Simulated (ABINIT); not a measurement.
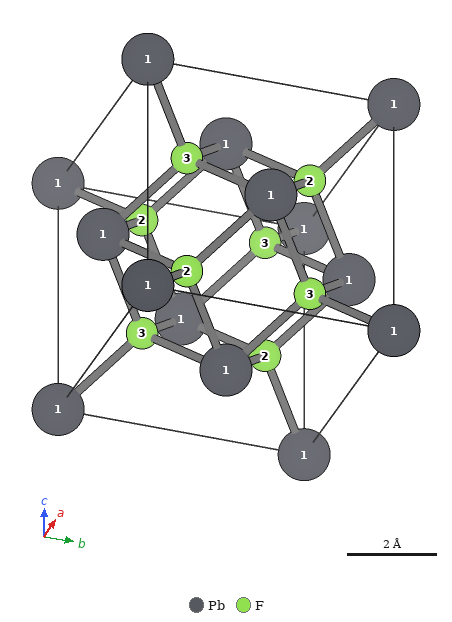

*The structure (ball-and-stick view of the cell 4 times as large as that of the calculation, set on its symmetry axes, seen at an oblique angle; atoms are numbered from 1 in the order of the input).*

Near neighbours in the crystal (not all of them lie inside the picture): Pb has 8 F at 2.57 Å; F has 4 Pb at 2.57 Å.

**Optical-spectrum calculation of PbF₂ (part 1 of 2)**

- system: PbF₂ (Fm-3m, 3 atoms in the cell)
- method: Kohn-Sham DFT of a periodic cell, PBE, PseudoDojo NC SR PBE v0.4.1 standard, no spin polarisation (ABINIT 10.8.3)

The structure derives from an entry of the Crystallography Open Database.

**Log**
```
.Version 10.8.3 of ABINIT
 DATASET    1 : space group Fm -3 m (#225); Bravais cF (face-center cubic)
================================================================================
 Values of the parameters that define the memory need for DATASET  1.
     intxc =       0    ionmov =       0      iscf =       7    lmnmax =       6
     lnmax =       6     mgfft =      45  mpssoang =       3    mqgrid =    3001
     natom =       3  nloc_mem =       1    nspden =       1   nspinor =       1
    nsppol =       1      nsym =      48    n1xccc =    2501    ntypat =       2
    occopt =       1   xclevel =       2
       mpw =        3496          nfft =       91125          nkpt =          28
================================================================================
================================================================================

 DATASET    2 : space group Fm -3 m (#225); Bravais cF (face-center cubic)
================================================================================
 Values of the parameters that define the memory need for DATASET  2.
     intxc =       0    ionmov =       0      iscf =      -2    lmnmax =       6
     lnmax =       6     mgfft =      45  mpssoang =       3    mqgrid =    3001
     natom =       3  nloc_mem =       1    nspden =       1   nspinor =       1
    nsppol =       1      nsym =      48    n1xccc =    2501    ntypat =       2
    occopt =       1   xclevel =       2
       mpw =        3496          nfft =       91125          nkpt =          28
================================================================================
================================================================================

 DATASET    3 : space group Fm -3 m (#225); Bravais cF (face-center cubic)
================================================================================
 Values of the parameters that define the memory need for DATASET  3.
     intxc =       0    ionmov =       0      iscf =       7    lmnmax =       6
     lnmax =       6     mgfft =      45  mpssoang =       3    mqgrid =    3001
     natom =       3  nloc_mem =       1    nspden =       1   nspinor =       1
    nsppol =       1      nsym =      48    n1xccc =    2501    ntypat =       2
    occopt =       1   xclevel =       2
       mpw =        3496          nfft =       91125          nkpt =          28
================================================================================
================================================================================

--------------------------------------------------------------------------------
------------- Echo of variables that govern the present computation ------------
--------------------------------------------------------------------------------
 -outvars: echo values of preprocessed input variables --------
            acell      1.0000000000E+00  1.0000000000E+00  1.0000000000E+00 Bohr
              amu      2.07200000E+02  1.89984032E+01
           diemac      6.00000000E+00
             ecut      3.50000000E+01 Hartree
           getden1          0
           getden2          1
           getden3          0
           getwfk1          0
           getwfk2          0
           getwfk3          2
             iscf1          7
             iscf2         -2
             iscf3          7
              ixc          11
           jdtset        1    2    3
         kptrlatt        6   -6    6     -6    6    6     -6   -6    6
          kptrlen      6.72060687E+01
            natom           3
            nband1         14
            nband2         26
            nband3         22
           nbdbuf1          0
           nbdbuf2          4
           nbdbuf3          0
           ndtset           3
            ngfft          45      45      45
             nkpt          28
            nstep1         80
            nstep2        120
            nstep3         80
             nsym          48
           ntypat           2
        optdriver1          0
        optdriver2          0
        optdriver3          8
           prtden1          1
           prtden2          0
           prtden3          1
        prtebands           0
           prteig           0
           prtevk1          0
           prtevk2          0
           prtevk3          1
            prtwf1          0
            prtwf2          1
            prtwf3          1
            rprim      0.0000000000E+00  5.6005057265E+00  5.6005057265E+00
                       5.6005057265E+00  0.0000000000E+00  5.6005057265E+00
                       5.6005057265E+00  5.6005057265E+00  0.0000000000E+00
           shiftk      5.00000000E-01  5.00000000E-01  5.00000000E-01
          spgroup         225
           tolvrs1     1.00000000E-12
           tolvrs2     0.00000000E+00
           tolvrs3     0.00000000E+00
           tolwfr1     0.00000000E+00
           tolwfr2     1.00000000E-12
           tolwfr3     0.00000000E+00
            typat      1  2  2
         wfk_task1          0
         wfk_task2          0
         wfk_task3          7
           xangst      0.0000000000E+00  0.0000000000E+00  0.0000000000E+00
                       4.4454899970E+00  4.4454899970E+00  4.4454899970E+00
                       1.4818299990E+00  1.4818299990E+00  1.4818299990E+00
            xcart      0.0000000000E+00  0.0000000000E+00  0.0000000000E+00
                       8.4007585897E+00  8.4007585897E+00  8.4007585897E+00
                       2.8002528632E+00  2.8002528632E+00  2.8002528632E+00
             xred      0.0000000000E+00  0.0000000000E+00  0.0000000000E+00
                       7.5000000000E-01  7.5000000000E-01  7.5000000000E-01
                       2.5000000000E-01  2.5000000000E-01  2.5000000000E-01
            znucl       82.00000    9.00000

================================================================================

 chkinp: Checking input parameters for consistency, jdtset=   1.

 chkinp: Checking input parameters for consistency, jdtset=   2.

 chkinp: Checking input parameters for consistency, jdtset=   3.

================================================================================
== DATASET  1 ==================================================================

--- !DatasetInfo
iteration_state: {dtset: 1, }
dimensions: {natom: 3, nkpt: 28, mband: 14, nsppol: 1, nspinor: 1, nspden: 1, mpw: 3496, }
cutoff_energies: {ecut:  35.0, pawecutdg:  -1.0, }
electrons: {nelect:   2.80000000E+01, charge:   0.00000000E+00, occopt:   1.00000000E+00, tsmear:   1.00000000E-02, }
meta: {optdriver: 0, ionmov: 0, optcell: 0, iscf: 7, paral_kgb: 0, }
...

 Exchange-correlation functional for the present dataset will be:
  GGA: Perdew-Burke-Ernzerhof functional - ixc=11
  J.P.Perdew, K.Burke, M.Ernzerhof, PRL 77, 3865 (1996)

 Real(R)+Recip(G) space primitive vectors, cartesian coordinates (Bohr,Bohr^-1):
 R(1)=  0.0000000  5.6005057  5.6005057  G(1)= -0.0892777  0.0892777  0.0892777
 R(2)=  5.6005057  0.0000000  5.6005057  G(2)=  0.0892777 -0.0892777  0.0892777
 R(3)=  5.6005057  5.6005057  0.0000000  G(3)=  0.0892777  0.0892777 -0.0892777
 Unit cell volume ucvol=  3.5132717E+02 bohr^3
 Angles (23,13,12)=  6.00000000E+01  6.00000000E+01  6.00000000E+01 degrees

 getcut: wavevector=  0.0000  0.0000  0.0000  ngfft=  45  45  45
         ecut(hartree)=     35.000   => boxcut(ratio)=   2.08599

--- Pseudopotential description ------------------------------------------------
- pspini: atom type   1  psp file is ./Pb.upf
  82.00000  14.00000  171031                  znucl, zion, pspdat
12 -101130 2 -1 1678                          pspcod,pspxc,lmax,lloc,mmax
     nproj     2     2     2

- pspini: atom type   2  psp file is ./F.upf
   9.00000   7.00000  171031                  znucl, zion, pspdat
12 -101130 2 -1 832                           pspcod,pspxc,lmax,lloc,mmax
     nproj     2     2     1

   1.51954629E+03                                ecore*ucvol(ha*bohr**3)
--------------------------------------------------------------------------------

================================================================================

--- !BeginCycle
iteration_state: {dtset: 1, }
solver: {iscf: 7, nstep: 80, nline: 4, wfoptalg: 0, }
tolerances: {tolvrs: 1.00E-12, }
...

     iter   Etot(hartree)      deltaE(h)  residm     vres2
 ETOT  1  -118.83950041364    -1.188E+02 3.593E-01 1.374E+01
 ETOT  2  -119.59221364523    -7.527E-01 1.219E-01 9.282E+02
 ETOT  3  -119.66054935306    -6.834E-02 2.564E-03 6.279E+02
 ETOT  4  -119.68468574670    -2.414E-02 6.056E-05 4.956E+02
 ETOT  5  -119.77190236389    -8.722E-02 1.339E-03 5.071E+01
 ETOT  6  -119.77647757310    -4.575E-03 1.894E-05 2.700E+01
 ETOT  7  -119.78204806072    -5.570E-03 1.051E-04 9.614E-02
 ETOT  8  -119.78205251455    -4.454E-06 5.473E-07 9.846E-02
 ETOT  9  -119.78207186747    -1.935E-05 1.818E-07 7.847E-03
 ETOT 10  -119.78207347770    -1.610E-06 3.692E-08 1.527E-05
 ETOT 11  -119.78207348537    -7.663E-09 5.974E-10 3.869E-06
 ETOT 12  -119.78207348630    -9.393E-10 3.119E-11 6.673E-08
 ETOT 13  -119.78207348633    -2.814E-11 5.067E-12 3.890E-09
 ETOT 14  -119.78207348632     7.930E-12 1.500E-13 1.964E-09
 ETOT 15  -119.78207348633    -5.954E-12 3.097E-14 1.048E-11
 ETOT 16  -119.78207348633     7.816E-13 1.857E-15 1.431E-11
 ETOT 17  -119.78207348633    -1.108E-12 2.014E-16 1.910E-13

 At SCF step   17       vres2   =  1.91E-13 < tolvrs=  1.00E-12 =>converged.

 Cartesian components of stress tensor (hartree/bohr^3)
  sigma(1 1)= -4.10742871E-05  sigma(3 2)=  0.00000000E+00
  sigma(2 2)= -4.10742871E-05  sigma(3 1)=  0.00000000E+00
  sigma(3 3)= -4.10742871E-05  sigma(2 1)=  0.00000000E+00

--- !ResultsGS
iteration_state: {dtset: 1, }
comment   : Summary of ground state results
lattice_vectors:
- [  0.0000000,   5.6005057,   5.6005057, ]
- [  5.6005057,   0.0000000,   5.6005057, ]
- [  5.6005057,   5.6005057,   0.0000000, ]
lattice_lengths: [   7.92031,    7.92031,    7.92031, ]
lattice_angles: [ 60.000,  60.000,  60.000, ] # degrees, (23, 13, 12)
lattice_volume:   3.5132717E+02
convergence: {deltae: -1.108E-12, res2:  1.910E-13, residm:  2.014E-16, diffor: null, }
etotal    :  -1.19782073E+02
entropy   :   0.00000000E+00
fermie    :   3.88146928E-02
cartesian_stress_tensor: # hartree/bohr^3
- [ -4.10742871E-05,   0.00000000E+00,   0.00000000E+00, ]
- [  0.00000000E+00,  -4.10742871E-05,   0.00000000E+00, ]
- [  0.00000000E+00,   0.00000000E+00,  -4.10742871E-05, ]
pressure_GPa:   1.2084E+00
xred      :
- [  0.0000E+00,   0.0000E+00,   0.0000E+00, Pb]
- [  7.5000E-01,   7.5000E-01,   7.5000E-01,  F]
- [  2.5000E-01,   2.5000E-01,   2.5000E-01,  F]
cartesian_forces: # hartree/bohr
- [  4.00655071E-30,  -4.00655071E-30,   4.00655071E-30, ]
- [ -2.00327535E-30,  -1.00163768E-29,   2.20360289E-29, ]
- [ -2.00327535E-30,   1.40229275E-29,  -2.60425796E-29, ]
force_length_stats: {min:   6.93954939E-30, max:   2.96457680E-29, mean:   2.02912468E-29, }
...

 Integrated electronic density in atomic spheres:
 ------------------------------------------------
 Atom  Sphere_radius  Integrated_density
    1        2.00000         10.05407833
    2        2.00000          7.00152691
    3        2.00000          7.00152691
================================================================================
```
